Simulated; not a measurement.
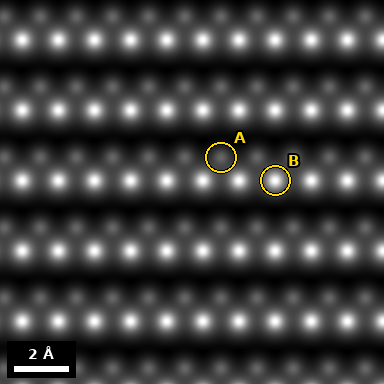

Map of the projected electrostatic potential of NbN (P-6m2, No. 187) along [102]. Computed as the sum of neutral-atom potentials (tabulated electron scattering factors, B = 0.5 Å²) projected along the beam and smoothed by 0.25 Å; brighter is more positive. The display is stretched by a gamma of 0.7; percentages refer to the linear signal. Atomic positions: the geometry relaxed with DFT, PAW plane waves, pbe.

```
Nb N
1.0
     2.96152    0.00000    0.00000
    -1.48076    2.56475    0.00000
     0.00000    0.00000    2.88188
Nb N
1 1
Direct
  0.66667 0.33333 0.50000
  0.00000 0.00000 0.00000
```

> What lies under each ring?

A: N (1 N per 6.48 Å along the beam; about 25 % of the brightest peak). B: Nb (1 Nb per 6.48 Å along the beam; the brightest kind). Brightness is counted from the darkest point of the image.

Timing: the run behind this (2 atoms in its input) took 17 s of wall time on 2 threads of Arm Neoverse V2. The host was shared with other jobs. The program was a development build.
